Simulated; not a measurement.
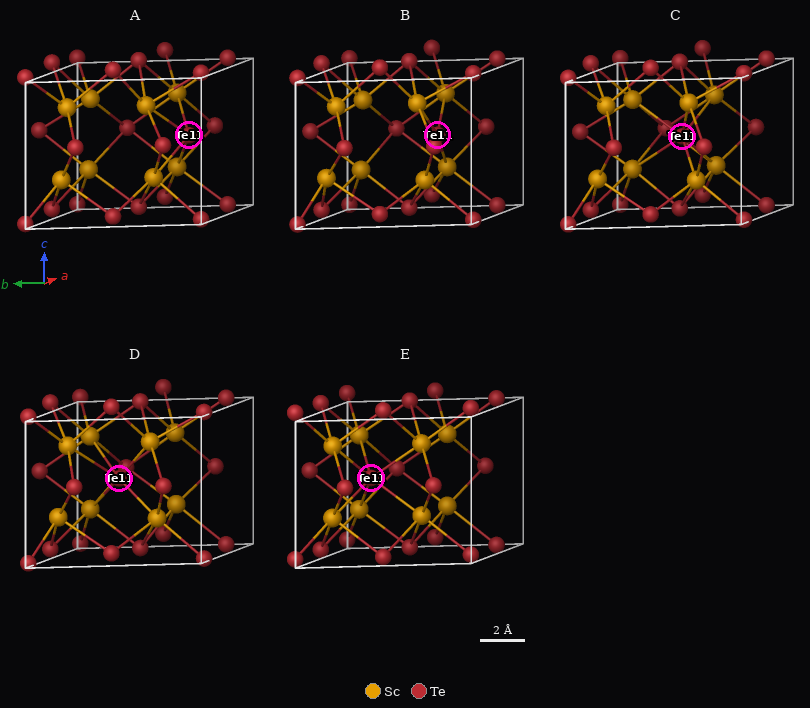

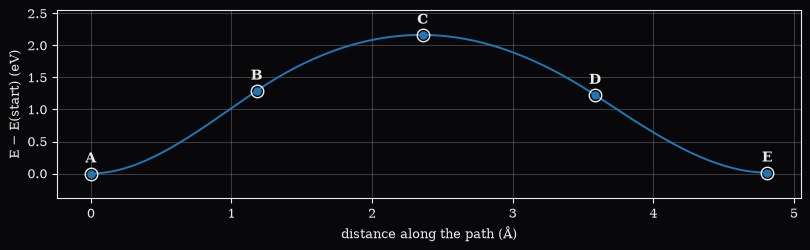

A search for the minimum-energy path of a defect cell of composition Sc$_{8}$Te$_{7}$ with a Te vacancy (15 atoms in the cell) by the nudged elastic band. Images are numbered from 0 (start) to 4 (end). Frames A to E are images 0, 1, 2, 3, 4. Style: ball-and-stick. Shown: the simulation cell (origin moved), from a free direction. The moving atom is ringed, with any periodic copies. Bonds to atoms that aren't drawn are left out.

All numbers below come from DFT, PAW plane waves, PBE.

The input:
```yaml
crystal:
  lattice:
    - [8.26310963, 5.8e-07, 0.0]
    - [-4.13155532, 7.15606257, 0.0]
    - [0.0, 0.0, 6.750609]
  atoms:
    - { symbol: Sc, position: [0.00129516, -0.00083892, -0.00256627] }
    - { symbol: Sc, position: [0.00363599, 0.00323879, 0.50037856] }
    - { symbol: Te, position: [0.16464168, 0.33103121, 0.25429055] }
    - { symbol: Te, position: [0.3303049, 0.16864876, 0.74834537] }
    - { symbol: Sc, position: [-0.00115197, 0.50087963, -0.00313633] }
    - { symbol: Sc, position: [0.0025385, 0.50027863, 0.49718666] }
    - { symbol: Te, position: [0.17068462, 0.83287438, 0.24826666] }
    - { symbol: Te, position: [0.32756355, 0.66154796, 0.74917364] }
    - { symbol: Sc, position: [0.49684314, 0.00141336, -0.00206374] }
    - { symbol: Sc, position: [0.49917056, -0.00250845, 0.5008779] }
    - { symbol: Te, position: [0.66515057, 0.33135948, 0.25635182] }
    - { symbol: Te, position: [0.83571777, 0.16873451, 0.74881486] }
    - { symbol: Sc, position: [0.4992183, 0.502204, -0.00175826] }
    - { symbol: Sc, position: [0.50137376, 0.5021016, 0.50275486] }
    - { symbol: Te, position: [0.83593144, 0.66733532, 0.74808343] }
kpoints:
  mp_grid: { grid: [2, 2, 2] }
magnetization:
  spin_polarized: false
scf:
  occupations: { method: fermi_dirac, width: 0.1 }
hamiltonian:
  pseudopotentials: { kind: paw }
  xc: pbe
basis:
  ecutwfc: 420
neb:
  images: 3
  relax_end_points: true
  climbing: true
  f_tol: 0.1
  max_iterations: 40
  order_check: false
  final_atoms:
    - { symbol: Sc, position: [0.00129516, -0.00083892, -0.00256627] }
    - { symbol: Sc, position: [0.00363599, 0.00323879, 0.50037856] }
    - { symbol: Te, position: [0.16464168, 0.33103121, 0.25429055] }
    - { symbol: Te, position: [0.3303049, 0.16864876, 0.74834537] }
    - { symbol: Sc, position: [-0.00115197, 0.50087963, -0.00313633] }
    - { symbol: Sc, position: [0.0025385, 0.50027863, 0.49718666] }
    - { symbol: Te, position: [0.17068462, 0.83287438, 0.24826666] }
    - { symbol: Te, position: [0.32756355, 0.66154796, 0.74917364] }
    - { symbol: Sc, position: [0.49684314, 0.00141336, -0.00206374] }
    - { symbol: Sc, position: [0.49917056, -0.00250845, 0.5008779] }
    - { symbol: Te, position: [0.66462716, 0.83044395, 0.24620801] }
    - { symbol: Te, position: [0.83571777, 0.16873451, 0.74881486] }
    - { symbol: Sc, position: [0.4992183, 0.502204, -0.00175826] }
    - { symbol: Sc, position: [0.50137376, 0.5021016, 0.50275486] }
    - { symbol: Te, position: [0.83593144, 0.66733532, 0.74808343] }
```

Run as
```bash
dft run input.yaml --threads 4 --pin off --max-ram 8192MiB --backend cpu --events-out ev --progress --plain --runs-dir out
```

> Describe the mechanism and the energy profile.

The highest point, image 2, lies 2.17 eV above the start and 2.15 eV above the end; the end is at +0.01 eV relative to the start. It is a vacancy jump: a nearby atom moves into the empty site and leaves its own site empty. A Te atom travels furthest, 4.13 Å from end to end, along +b, on a path that bends up to 0.58 Å away from the straight line. At the highest image its nearest neighbour (Sc) is 2.73 Å away, against 2.91 Å at the start, and the surrounding atoms stand up to 0.38 Å off the mean of their end positions. The band converged in 8 iterations. The largest component of the band force went from 18 to 0.078 eV/Å. The climbing image converged on the top of the path. Its curvatures weren't checked. The force threshold of 0.1 eV/Å is loose, so the barrier is approximate.

Limits of the set-up: the k-point mesh may be coarse for a cell with partly filled bands; the periodic images lie only 6.8 Å apart, so the values are limited by the cell's size.

Run time: the run behind this (15 atoms in its input) took 3.7 min of wall time on 4 threads of Arm Neoverse V2, with a peak memory of 2.2 GiB. The host was shared with other jobs. The program was a development build.
